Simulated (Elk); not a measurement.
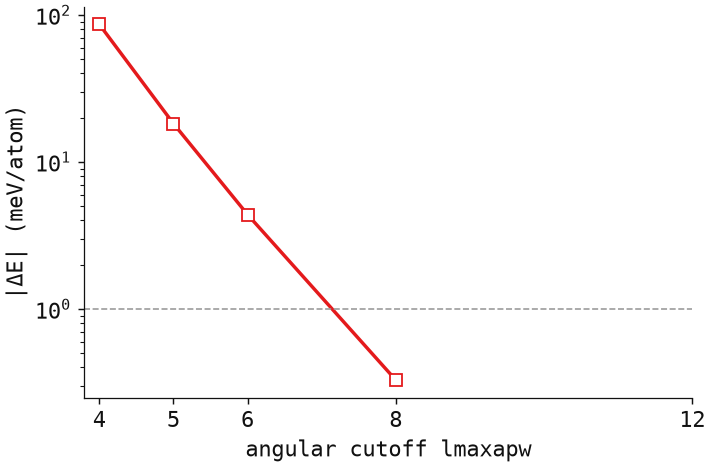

Scan of the angular cutoff lmaxapw (lmaxo lowered with it where it would exceed it).
BP (F-43m, 2 atoms in the cell); DFT, PBE, all-electron APW+lo, Dirac cores, scalar-relativistic bands (Elk 11.2.3, patched build); R·Gmax 8, smearing of 0.082 eV, 12×12×12 k-mesh.
ΔE is the total energy less its value at the largest setting, 12.
Dashed lines or grey bands mark the tolerance: 1 meV/atom.
On logarithmic panels, open markers lie below the reference value and filled ones above.

From which setting is the total energy converged to 1 meV/atom?

The total energy is within 1 meV/atom of the largest setting's value from 8 on. It is off by 86 meV/atom at 4, 18 meV/atom at 5 and 4.4 meV/atom at 6 (always below it). Low angular cutoffs give energies below the limit: augmented waves cut at low l no longer match at the sphere boundary, so the truncation isn't variational.

Cost: 5 timed runs behind this (inputs of 2 atoms) took 73 s to 2.4 min of wall time each (median 86 s), on one thread (processor not recorded).
